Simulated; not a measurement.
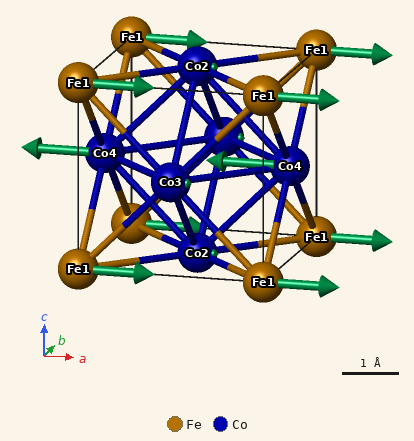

The lowest optical mode of solid FeCo$_{3}$, space group Pm-3m (No. 221), at the zone centre. The green arrows are the displacements of the atoms (eigenvector over the root of the mass), of arbitrary overall length and sign. Style: ball-and-stick. Shown: the cell of the calculation, slightly off an axis.

The calculation used DFT PBEsol, scalar-relativistic, plane waves, PAW. Set-up: plane-wave cutoff 420 eV; k-point mesh 12 × 12 × 12; occupations gaussian; smearing width 0.2 eV; collinear spin.

The frequencies depend somewhat on the k-mesh and the smearing.

> Is the structure stable against all modes at this point?

Yes: this softest mode has a real frequency, and so have all others here. That speaks for this wave vector alone: the rest of the zone isn't judged here. This is the T₁u mode (triply degenerate; one member of the set is drawn) at 206 cm⁻¹, the lowest optical level, infrared-active by symmetry. All motion is along a; the kinetic energy is shared as Co 58 %, Fe 42 %. In this calculation the crystal has no gap, so free carriers would screen its infrared response.

The PBEsol phonon run behind this needed 2.8 min of wall time on 2 threads of virtual AMD Turin (Zen 5), with a peak memory of 3.4 GiB. Launch command: `dft run input.yaml --threads 2 --pin off --max-ram 6144MiB --backend cpu --events-out ev --progress --plain --runs-dir out`. The host was shared with other jobs. The program was a development build.
